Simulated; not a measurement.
## Geometry relaxation, with input and output: CdCl2 (part 1 of 2)

- system: CdCl2 (R-3m, 3 atoms in the cell)
- method: DFT, PBEsol, plane waves, PAW, no spin polarisation

The structure derives from a Materials Project entry. Some settings of this run were made unusual or wrong on purpose.

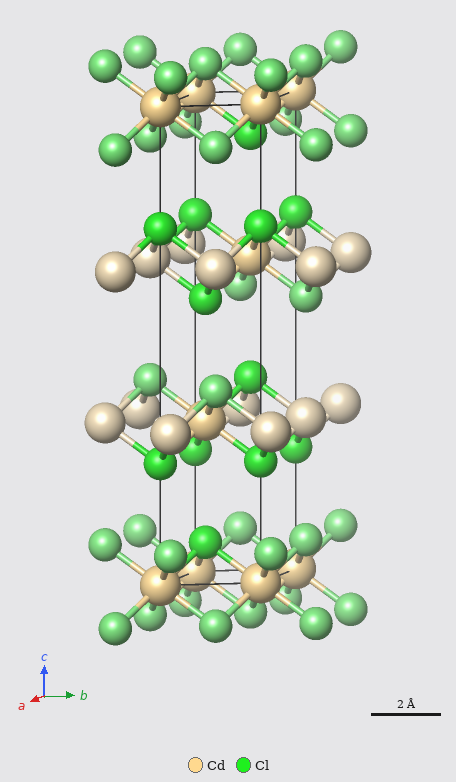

Fig. 1: The input geometry (ball-and-stick view of the cell 3 times as large as that of the calculation, set on its symmetry axes, seen slightly off an axis; neighbours outside the cell are drawn fainter). An atom can appear more than once, as a periodic image.

Input
```yaml
crystal:
  lattice:
    - [1.4779074821, 0.8532702826, 4.6788903089]
    - [-1.4779074821, 0.8532702826, 4.6788903089]
    - [0.0, -1.7065405652, 4.6788903089]
  atoms:
    - { symbol: Cd, position: [0.0, 0.0, 0.0] }
    - { symbol: Cl, position: [0.74537343, 0.74537343, 0.74537343] }
    - { symbol: Cl, position: [0.25462657, 0.25462657, 0.25462657] }
kpoints:
  mp_grid: { grid: [9, 9, 9] }
scf:
  occupations: { method: fermi_dirac, width: 0.03 }
  convergence: { dr2_threshold: 1.0e-16 }
  max_iter: 80
hamiltonian:
  xc: pbesol
  pseudopotentials: { kind: paw }
output:
  forces: true
  stress: true
relax:
  f_tol: 0.01
  max_steps: 30
  cell: { stress_tol: 0.66, fix: [volume] }
```

Hardware: 1 thread of Intel Xeon (Granite Rapids), 32 GiB of memory available, shared host.

Launched with:
```bash
dft run input.yaml --threads 1 --pin off --max-ram 3072MiB --backend cpu --events-out ev --progress --plain --runs-dir out
```

What the program printed
```
The last accepted step is kept in [file] (removed where the run ends without a failure and the disk answers)
basis.fft_grid_basis auto: the FFT boxes are laid along the combinations [[1, 0, -1], [0, 1, -1], [0, 0, 1]] of the cell's own vectors, 2.956, 2.956 and 4.980 Å long. The dense box has 20×20×36 points. Along the cell's own vectors, as sized, it would have 36×36×36, 3.24 times as many. Of the 12 symmetry operations that the crystal satisfies within crystal.symmetry.tolerance (time reversal apart; of a slab, those that keep its plane) the dense box along the cell's own vectors carries 12, and the one as laid loses 8 of those. basis.fft_grid_basis: typed keeps the cell's own vectors: state it where this run's energies or levels are differenced outside the engine with another run's, or held beside a run that keeps those vectors.
Engine: dft, x86_64-unknown-linux-gnu
Pseudopotentials: kind: paw
Pseudopotential: Cd, paw, valence charge 20, recommended cutoff 420 eV (normal), Cd.paw
Pseudopotential: Cl, paw, valence charge 7, recommended cutoff 420 eV (normal), Cl.paw
Functional definition: PBEsol
  exchange = pbesol_x
  correlation = pbesol_c
Crystal: 3 atoms, lattice volume = 35.402 Å³
Basis set: ecut = 420 eV, 675 PW (Γ), FFT grids on a1−a3, a2−a3, a3, exchange–correlation on 40×40×72 points (8 copies of the dense FFT grid, shifted against one another)
Bands: 21, of which v1, the nominal top of the filled ones, is band 17 counted from 1 (16 counted from 0)
Symmetry: 12 space group operations
Space group: R-3m (ITA 166), of the structure as read, at distance tolerance 3.3e-5 Å
k-points: 85 of 729
Non-local potential: Cd, projectors of the file, l = 0: 3, l = 1: 2, l = 2: 2, l = 3: 1
Non-local potential: Cl, projectors of the file, l = 0: 2, l = 1: 2, l = 2: 2
PAW form: soft (Blöchl's): semilocal exchange-correlation on the pseudo side does not see the compensation charge
PAW frozen core: Cd, regenerated for the run's functional, and the local potential with it (the file was generated under x = pbe(κ = 0.804, μ = 0.2195149727645171), c = pbe(β = 0.06672455060314922))
PAW frozen core: Cl, regenerated for the run's functional, and the local potential with it (the file was generated under x = pbe(κ = 0.804, μ = 0.2195149727645171), c = pbe(β = 0.06672455060314922))
PAW one-centre angular grid: Cd, 590 points (default); XC on 64 Gauss nodes
PAW one-centre angular grid: Cl, 110 points (default); XC on 64 Gauss nodes
Initial density: superposition of atomic densities (neutral atoms: chi_scale 0, normalization atom), corrected by the library's trained network
Initial wavefunctions: pseudopotential atomic-orbital guess
Functional: x = pbesol(κ = 0.804, μ = 0.12345679012345678), c = pbesol(β = 0.046)
SCF iter   1: F=—  HF=-10294.506945 eV  |F-HF|=—  |Δ(HF+E_count)|=         —  Δρ=1.62e-2  dr2=8.53e-2  ethr=1.77e-3  ⟨swp⟩=6.3  Hψ=9475  notcnv=0
preconditioner: auto → none  [insulator: Δε(μ)=3.386 eV  Ē_g=16.502 eV  σ=0.030 eV  W_gap=1.00  n_scr=16 (ndim 8)  ℏωp=31.8 eV  f_vac=0.007  D(μ)=0.00/eV (n_scr^D=0)  ε∞_Penn≈4.7]
SCF iter   2: F=—  HF=-10294.477610 eV  |F-HF|=—  |Δ(HF+E_count)|=   2.93e-2  Δρ=5.62e-3  dr2=9.28e-3  ethr=2.51e-4  ⟨swp⟩=2.2  Hψ=3994  notcnv=0
SCF iter   3: F=—  HF=-10294.476602 eV  |F-HF|=—  |Δ(HF+E_count)|=   1.01e-3  Δρ=1.84e-3  dr2=1.23e-3  ethr=2.73e-5  ⟨swp⟩=2.3  Hψ=3521  notcnv=0
SCF iter   4: F=—  HF=-10294.477262 eV  |F-HF|=—  |Δ(HF+E_count)|=   6.61e-4  Δρ=7.79e-4  dr2=1.36e-4  ethr=3.62e-6  ⟨swp⟩=2.0  Hψ=2299  notcnv=0
SCF iter   5: F=—  HF=-10294.477541 eV  |F-HF|=—  |Δ(HF+E_count)|=   2.78e-4  Δρ=1.54e-4  dr2=2.59e-6  ethr=4.01e-7  ⟨swp⟩=2.5  Hψ=2740  notcnv=0
SCF iter   6: F=—  HF=-10294.477535 eV  |F-HF|=—  |Δ(HF+E_count)|=   5.98e-6  Δρ=2.22e-5  dr2=9.87e-8  ethr=7.63e-9  ⟨swp⟩=2.3  Hψ=3039  notcnv=0
SCF iter   7: F=—  HF=-10294.477535 eV  |F-HF|=—  |Δ(HF+E_count)|=   9.04e-8  Δρ=3.99e-6  dr2=2.51e-9  ethr=2.90e-10  ⟨swp⟩=2.0  Hψ=2679  notcnv=0
SCF iter   8: F=—  HF=-10294.477535 eV  |F-HF|=—  |Δ(HF+E_count)|=  8.62e-10  Δρ=5.38e-7  dr2=6.54e-11  ethr=7.39e-12  ⟨swp⟩=2.3  Hψ=3093  notcnv=0
SCF iter   9: F=—  HF=-10294.477535 eV  |F-HF|=—  |Δ(HF+E_count)|=    0.00e0  Δρ=8.58e-8  dr2=1.49e-12  ethr=1.92e-13 (applied; sched 1.00e-12)  ⟨swp⟩=2.0  Hψ=3100  notcnv=0
SCF iter  10: F=—  HF=-10294.477535 eV  |F-HF|=—  |Δ(HF+E_count)|=    0.00e0  Δρ=7.62e-9  dr2=9.09e-15  ethr=4.38e-15 (applied; sched 1.00e-12)  ⟨swp⟩=2.3  Hψ=2915  notcnv=0
SCF iter  11: F=—  HF=-10294.477535 eV  |F-HF|=—  |Δ(HF+E_count)|=  3.64e-12  Δρ=9.14e-10  dr2=3.28e-16  ethr=2.67e-17 (applied; sched 1.00e-12)  ⟨swp⟩=2.0  Hψ=3038  notcnv=0
SCF iter  12: F=—  HF=-10294.477535 eV  |F-HF|=—  |Δ(HF+E_count)|=    0.00e0  Δρ=6.71e-10  dr2=3.59e-16  ethr=1.00e-12  ⟨swp⟩=3.0  Hψ=4014  notcnv=0
SCF iter  13: F=-10294.477535 eV  HF=-10294.477535 eV  |F-HF|=0.00e0  |Δ(HF+E_count)|=    0.00e0  Δρ=1.28e-10  dr2=2.39e-18  ethr=1.00e-12  ⟨swp⟩=1.0  Hψ=4585  notcnv=0
SCF 1 converged in 13 iterations: F = -10294.477535 eV  dr2 = 2.39e-18
  greatest PAW one-centre occupation: 1.001 electrons in one spin orbital (limit 2), on the Cd atom at site 0 (counted from 0), in its partial waves of l = 1
relax step   1: F+E_penalty+E_count = -10294.47753464 eV  Δ(F+E_penalty+E_count) = +0.000e0 eV  max|allowed force component| = 1.732e1 eV/Å  Δτ_max = 0.0000 Å  P = +230.110 GPa  Ω = 35.402 Å³  fix = [volume]  reactions: volume +230.110 GPa  (13 SCF iters, accepted)
Initial density: handed on by an earlier stage of this run
Initial wavefunctions: those handed on with the density
iter 1 solved again at ethr=8.15e-4 eV; its pass at ethr=3.10e-3 eV (dr2=2.77e-1 eV) is discarded
SCF iter   1: F=—  HF=-10299.692202 eV  |F-HF|=—  |Δ(HF+E_count)|=         —  Δρ=1.85e-2  dr2=2.77e-1  ethr=8.15e-4  ⟨swp⟩=1.0  Hψ=10762  notcnv=0
preconditioner: auto → none  [insulator: Δε(μ)=3.102 eV  Ē_g=16.027 eV  σ=0.030 eV  W_gap=1.00  n_scr=14 (ndim 8)  ℏωp=31.8 eV  f_vac=0.000  D(μ)=0.00/eV (n_scr^D=0)  ε∞_Penn≈4.9]
SCF iter   2: F=—  HF=-10299.639621 eV  |F-HF|=—  |Δ(HF+E_count)|=   5.26e-2  Δρ=1.55e-2  dr2=1.15e-1  ethr=8.15e-4  ⟨swp⟩=3.1  Hψ=3296  notcnv=0
SCF iter   3: F=—  HF=-10299.609666 eV  |F-HF|=—  |Δ(HF+E_count)|=   3.00e-2  Δρ=4.89e-3  dr2=5.46e-3  ethr=3.38e-4  ⟨swp⟩=2.9  Hψ=3069  notcnv=0
SCF iter   4: F=—  HF=-10299.608487 eV  |F-HF|=—  |Δ(HF+E_count)|=   1.18e-3  Δρ=6.72e-4  dr2=7.37e-5  ethr=1.61e-5  ⟨swp⟩=2.1  Hψ=3295  notcnv=0
SCF iter   5: F=—  HF=-10299.608524 eV  |F-HF|=—  |Δ(HF+E_count)|=   3.65e-5  Δρ=2.15e-4  dr2=1.01e-5  ethr=2.17e-7  ⟨swp⟩=2.0  Hψ=2859  notcnv=0
SCF iter   6: F=—  HF=-10299.608522 eV  |F-HF|=—  |Δ(HF+E_count)|=   1.64e-6  Δρ=2.78e-5  dr2=2.29e-7  ethr=2.97e-8  ⟨swp⟩=2.0  Hψ=2758  notcnv=0
SCF iter   7: F=—  HF=-10299.608521 eV  |F-HF|=—  |Δ(HF+E_count)|=   1.40e-6  Δρ=5.18e-6  dr2=4.65e-9  ethr=6.74e-10  ⟨swp⟩=2.1  Hψ=2721  notcnv=0
SCF iter   8: F=—  HF=-10299.608521 eV  |F-HF|=—  |Δ(HF+E_count)|=  7.42e-10  Δρ=1.19e-6  dr2=1.83e-10  ethr=1.37e-11  ⟨swp⟩=2.0  Hψ=2824  notcnv=0
SCF iter   9: F=—  HF=-10299.608521 eV  |F-HF|=—  |Δ(HF+E_count)|=  1.82e-11  Δρ=1.58e-7  dr2=3.62e-12  ethr=5.38e-13 (applied; sched 1.00e-12)  ⟨swp⟩=2.0  Hψ=2875  notcnv=0
SCF iter  10: F=—  HF=-10299.608521 eV  |F-HF|=—  |Δ(HF+E_count)|=  1.82e-12  Δρ=1.79e-8  dr2=4.32e-14  ethr=1.06e-14 (applied; sched 1.00e-12)  ⟨swp⟩=2.0  Hψ=2888  notcnv=0
SCF iter  11: F=—  HF=-10299.608521 eV  |F-HF|=—  |Δ(HF+E_count)|=  1.82e-12  Δρ=4.58e-9  dr2=1.33e-14  ethr=1.27e-16 (applied; sched 1.00e-12)  ⟨swp⟩=2.0  Hψ=2844  notcnv=0
SCF iter  12: F=-10299.608521 eV  HF=-10299.608521 eV  |F-HF|=3.64e-12  |Δ(HF+E_count)|=    0.00e0  Δρ=4.39e-10  dr2=9.86e-17  ethr=1.00e-12  ⟨swp⟩=2.0  Hψ=5517  notcnv=0
SCF 2 converged in 12 iterations: F = -10299.608521 eV  dr2 = 9.86e-17
relax step   2: F+E_penalty+E_count = -10299.60852067 eV  Δ(F+E_penalty+E_count) = -5.131e0 eV  max|allowed force component| = 8.221e0 eV/Å  Δτ_max = 0.1999 Å  P = +167.971 GPa  Ω = 35.402 Å³  energy of the carried Pulay correction = +5.969e-18 eV  fix = [volume]  reactions: volume +167.971 GPa  (12 SCF iters, accepted)
Basis set: ecut = 420 eV, 677 PW (Γ), FFT grids on a1−a3, a2−a3, a3, exchange–correlation on 40×40×72 points (8 copies of the dense FFT grid, shifted against one another)
iter 1 solved again at ethr=1.14e-3 eV; its pass at ethr=3.10e-3 eV (dr2=3.86e-1 eV) is discarded
SCF iter   1: F=—  HF=-10301.422119 eV  |F-HF|=—  |Δ(HF+E_count)|=         —  Δρ=2.02e-2  dr2=3.92e-1  ethr=1.14e-3  ⟨swp⟩=1.0  Hψ=11195  notcnv=0
preconditioner: auto → none  [insulator: Δε(μ)=1.874 eV  Ē_g=15.168 eV  σ=0.030 eV  W_gap=1.00  n_scr=16 (ndim 8)  ℏωp=31.8 eV  f_vac=0.001  D(μ)=0.00/eV (n_scr^D=0)  ε∞_Penn≈5.4]
SCF iter   2: F=—  HF=-10301.379341 eV  |F-HF|=—  |Δ(HF+E_count)|=   4.28e-2  Δρ=1.84e-2  dr2=2.44e-1  ethr=1.14e-3  ⟨swp⟩=3.0  Hψ=3209  notcnv=0
SCF iter   3: F=—  HF=-10301.318522 eV  |F-HF|=—  |Δ(HF+E_count)|=   6.08e-2  Δρ=5.63e-3  dr2=6.53e-3  ethr=7.17e-4  ⟨swp⟩=2.6  Hψ=2942  notcnv=0
SCF iter   4: F=—  HF=-10301.317024 eV  |F-HF|=—  |Δ(HF+E_count)|=   1.50e-3  Δρ=8.48e-4  dr2=1.50e-4  ethr=1.92e-5  ⟨swp⟩=2.0  Hψ=3250  notcnv=0
SCF iter   5: F=—  HF=-10301.317015 eV  |F-HF|=—  |Δ(HF+E_count)|=   9.88e-6  Δρ=3.06e-4  dr2=1.06e-5  ethr=4.40e-7  ⟨swp⟩=2.0  Hψ=2981  notcnv=0
SCF iter   6: F=—  HF=-10301.317015 eV  |F-HF|=—  |Δ(HF+E_count)|=   1.34e-8  Δρ=3.71e-5  dr2=9.09e-7  ethr=3.11e-8  ⟨swp⟩=2.8  Hψ=3104  notcnv=0
SCF iter   7: F=—  HF=-10301.317020 eV  |F-HF|=—  |Δ(HF+E_count)|=   5.88e-6  Δρ=6.18e-6  dr2=1.87e-8  ethr=2.67e-9  ⟨swp⟩=2.0  Hψ=2175  notcnv=0
SCF iter   8: F=—  HF=-10301.317020 eV  |F-HF|=—  |Δ(HF+E_count)|=   4.36e-9  Δρ=1.13e-6  dr2=5.54e-10  ethr=5.50e-11  ⟨swp⟩=2.3  Hψ=2707  notcnv=0
SCF iter   9: F=—  HF=-10301.317020 eV  |F-HF|=—  |Δ(HF+E_count)|=  1.71e-10  Δρ=2.00e-7  dr2=3.92e-12  ethr=1.63e-12  ⟨swp⟩=2.0  Hψ=2855  notcnv=0
SCF iter  10: F=—  HF=-10301.317020 eV  |F-HF|=—  |Δ(HF+E_count)|=    0.00e0  Δρ=2.23e-8  dr2=5.98e-14  ethr=1.15e-14 (applied; sched 1.00e-12)  ⟨swp⟩=2.6  Hψ=2913  notcnv=0
SCF iter  11: F=—  HF=-10301.317020 eV  |F-HF|=—  |Δ(HF+E_count)|=  1.82e-12  Δρ=2.14e-9  dr2=1.88e-15  ethr=1.76e-16 (applied; sched 1.00e-12)  ⟨swp⟩=2.0  Hψ=2793  notcnv=0
SCF iter  12: F=-10301.317020 eV  HF=-10301.317020 eV  |F-HF|=0.00e0  |Δ(HF+E_count)|=  1.82e-12  Δρ=4.04e-10  dr2=8.79e-17  ethr=1.00e-12  ⟨swp⟩=3.0  Hψ=3994  notcnv=0
SCF 3 converged in 12 iterations: F = -10301.317020 eV  dr2 = 8.79e-17
  greatest PAW one-centre occupation: 1.000 electrons in one spin orbital (limit 2), on the Cd atom at site 0 (counted from 0), in its partial waves of l = 1
relax step   3: F+E_penalty+E_count = -10301.31702045 eV  Δ(F+E_penalty+E_count) = -1.708e0 eV  max|allowed force component| = 1.215e-1 eV/Å  Δτ_max = 0.1881 Å  P = +132.389 GPa  Ω = 35.402 Å³  energy of the carried Pulay correction = +6.566e-17 eV  fix = [volume]  reactions: volume +132.389 GPa  (12 SCF iters, accepted)
Basis set: ecut = 420 eV, 689 PW (Γ), FFT grids on a1−a3, a2−a3, a3, exchange–correlation on 40×40×72 points (8 copies of the dense FFT grid, shifted against one another)
iter 1 solved again at ethr=5.99e-5 eV; its pass at ethr=3.10e-3 eV (dr2=2.04e-2 eV) is discarded
SCF iter   1: F=—  HF=-10301.484708 eV  |F-HF|=—  |Δ(HF+E_count)|=         —  Δρ=7.55e-3  dr2=2.05e-2  ethr=5.99e-5  ⟨swp⟩=1.4  Hψ=10707  notcnv=0
preconditioner: auto → none  [insulator: Δε(μ)=1.713 eV  Ē_g=14.945 eV  σ=0.030 eV  W_gap=1.00  n_scr=16 (ndim 8)  ℏωp=31.8 eV  f_vac=0.001  D(μ)=0.00/eV (n_scr^D=0)  ε∞_Penn≈5.5]
SCF iter   2: F=—  HF=-10301.481723 eV  |F-HF|=—  |Δ(HF+E_count)|=   2.98e-3  Δρ=4.00e-3  dr2=1.17e-2  ethr=5.99e-5  ⟨swp⟩=2.9  Hψ=2839  notcnv=0
SCF iter   3: F=—  HF=-10301.479128 eV  |F-HF|=—  |Δ(HF+E_count)|=   2.60e-3  Δρ=2.20e-3  dr2=9.44e-4  ethr=3.43e-5  ⟨swp⟩=2.0  Hψ=2622  notcnv=0
SCF iter   4: F=—  HF=-10301.478889 eV  |F-HF|=—  |Δ(HF+E_count)|=   2.39e-4  Δρ=5.66e-4  dr2=4.29e-5  ethr=2.78e-6  ⟨swp⟩=2.4  Hψ=2644  notcnv=0
SCF iter   5: F=—  HF=-10301.478873 eV  |F-HF|=—  |Δ(HF+E_count)|=   1.62e-5  Δρ=1.24e-4  dr2=1.39e-6  ethr=1.26e-7  ⟨swp⟩=2.4  Hψ=3032  notcnv=0
SCF iter   6: F=—  HF=-10301.478872 eV  |F-HF|=—  |Δ(HF+E_count)|=   8.27e-7  Δρ=2.47e-5  dr2=5.81e-8  ethr=4.08e-9  ⟨swp⟩=1.3  Hψ=1949  notcnv=0
SCF iter   7: F=—  HF=-10301.478872 eV  |F-HF|=—  |Δ(HF+E_count)|=   3.24e-8  Δρ=2.40e-6  dr2=5.95e-10  ethr=1.71e-10  ⟨swp⟩=2.2  Hψ=2896  notcnv=0
SCF iter   8: F=—  HF=-10301.478872 eV  |F-HF|=—  |Δ(HF+E_count)|=  3.38e-10  Δρ=2.40e-7  dr2=8.36e-12  ethr=1.75e-12  ⟨swp⟩=2.0  Hψ=3128  notcnv=0
SCF iter   9: F=—  HF=-10301.478872 eV  |F-HF|=—  |Δ(HF+E_count)|=  5.46e-12  Δρ=2.57e-8  dr2=8.53e-14  ethr=2.46e-14 (applied; sched 1.00e-12)  ⟨swp⟩=2.3  Hψ=2886  notcnv=0
SCF iter  10: F=—  HF=-10301.478872 eV  |F-HF|=—  |Δ(HF+E_count)|=  1.82e-12  Δρ=4.08e-9  dr2=4.68e-15  ethr=2.51e-16 (applied; sched 1.00e-12)  ⟨swp⟩=2.0  Hψ=2874  notcnv=0
SCF iter  11: F=-10301.478872 eV  HF=-10301.478872 eV  |F-HF|=1.82e-12  |Δ(HF+E_count)|=  3.64e-12  Δρ=5.49e-10  dr2=7.97e-17  ethr=1.00e-12  ⟨swp⟩=1.9  Hψ=5106  notcnv=0
SCF 4 converged in 11 iterations: F = -10301.478872 eV  dr2 = 7.97e-17
relax step   4: F+E_penalty+E_count = -10301.47887196 eV  Δ(F+E_penalty+E_count) = -1.619e-1 eV  max|allowed force component| = 7.300e-1 eV/Å  Δτ_max = 0.0192 Å  P = +124.818 GPa  Ω = 35.402 Å³  energy of the carried Pulay correction = -8.954e-18 eV  fix = [volume]  reactions: volume +124.818 GPa  (11 SCF iters, accepted)
Basis set: ecut = 420 eV, 707 PW (Γ), FFT grids on a1−a3, a2−a3, a3, exchange–correlation on 40×40×72 points (8 copies of the dense FFT grid, shifted against one another)
iter 1 solved again at ethr=2.17e-5 eV; its pass at ethr=3.10e-3 eV (dr2=7.38e-3 eV) is discarded
SCF iter   1: F=—  HF=-10301.538310 eV  |F-HF|=—  |Δ(HF+E_count)|=         —  Δρ=6.34e-3  dr2=7.50e-3  ethr=2.17e-5  ⟨swp⟩=1.8  Hψ=11510  notcnv=0
preconditioner: auto → none  [insulator: Δε(μ)=1.118 eV  Ē_g=14.910 eV  σ=0.030 eV  W_gap=1.00  n_scr=10 (ndim 8)  ℏωp=31.8 eV  f_vac=0.001  D(μ)=0.00/eV (n_scr^D=0)  ε∞_Penn≈5.6]
SCF iter   2: F=—  HF=-10301.535873 eV  |F-HF|=—  |Δ(HF+E_count)|=   2.44e-3  Δρ=2.45e-3  dr2=9.28e-4  ethr=2.17e-5  ⟨swp⟩=2.3  Hψ=3080  notcnv=0
SCF iter   3: F=—  HF=-10301.535627 eV  |F-HF|=—  |Δ(HF+E_count)|=   2.46e-4  Δρ=6.04e-4  dr2=1.46e-4  ethr=2.73e-6  ⟨swp⟩=2.3  Hψ=2903  notcnv=0
SCF iter   4: F=—  HF=-10301.535593 eV  |F-HF|=—  |Δ(HF+E_count)|=   3.38e-5  Δρ=1.80e-4  dr2=2.18e-5  ethr=4.30e-7  ⟨swp⟩=2.1  Hψ=2663  notcnv=0
SCF iter   5: F=—  HF=-10301.535583 eV  |F-HF|=—  |Δ(HF+E_count)|=   1.09e-5  Δρ=7.65e-5  dr2=5.85e-7  ethr=6.42e-8  ⟨swp⟩=2.0  Hψ=2164  notcnv=0
SCF iter   6: F=—  HF=-10301.535587 eV  |F-HF|=—  |Δ(HF+E_count)|=   4.44e-6  Δρ=1.66e-5  dr2=2.60e-8  ethr=1.72e-9  ⟨swp⟩=2.4  Hψ=2911  notcnv=0
SCF iter   7: F=—  HF=-10301.535587 eV  |F-HF|=—  |Δ(HF+E_count)|=   1.90e-8  Δρ=1.56e-6  dr2=2.39e-10  ethr=7.64e-11  ⟨swp⟩=2.0  Hψ=2947  notcnv=0
SCF iter   8: F=—  HF=-10301.535587 eV  |F-HF|=—  |Δ(HF+E_count)|=  1.75e-10  Δρ=8.86e-8  dr2=7.88e-13  ethr=7.04e-13 (applied; sched 1.00e-12)  ⟨swp⟩=2.0  Hψ=3161  notcnv=0
SCF iter   9: F=—  HF=-10301.535587 eV  |F-HF|=—  |Δ(HF+E_count)|=  1.82e-12  Δρ=9.85e-9  dr2=1.14e-14  ethr=2.32e-15 (applied; sched 1.00e-12)  ⟨swp⟩=2.4  Hψ=3011  notcnv=0
SCF iter  10: F=—  HF=-10301.535587 eV  |F-HF|=—  |Δ(HF+E_count)|=  3.64e-12  Δρ=1.06e-9  dr2=1.95e-16  ethr=3.35e-17 (applied; sched 1.00e-12)  ⟨swp⟩=2.1  Hψ=3025  notcnv=0
SCF iter  11: F=-10301.535587 eV  HF=-10301.535587 eV  |F-HF|=1.82e-12  |Δ(HF+E_count)|=  1.82e-12  Δρ=1.66e-10  dr2=8.02e-18  ethr=1.00e-12  ⟨swp⟩=2.0  Hψ=3570  notcnv=0
SCF 5 converged in 11 iterations: F = -10301.535587 eV  dr2 = 8.02e-18
  greatest PAW one-centre occupation: 1.000 electrons in one spin orbital (limit 2), on the Cd atom at site 0 (counted from 0), in its partial waves of l = 0
relax step   5: F+E_penalty+E_count = -10301.53558699 eV  Δ(F+E_penalty+E_count) = -5.672e-2 eV  max|allowed force component| = 1.036e-1 eV/Å  Δτ_max = 0.0066 Å  P = +119.927 GPa  Ω = 35.402 Å³  energy of the carried Pulay correction = +5.969e-18 eV  fix = [volume]  reactions: volume +119.927 GPa  (11 SCF iters, accepted)
Basis set: ecut = 420 eV, 683 PW (Γ), FFT grids on a1−a3, a2−a3, a3, exchange–correlation on 40×40×72 points (8 copies of the dense FFT grid, shifted against one another)
iter 1 solved again at ethr=2.98e-6 eV; its pass at ethr=3.10e-3 eV (dr2=1.01e-3 eV) is discarded
```

Run time: the run behind this (3 atoms in its input) took 16 s (wall time) on one thread of Intel Xeon 6975P-C (Granite Rapids). The machine was shared with other jobs. The program was a development build.
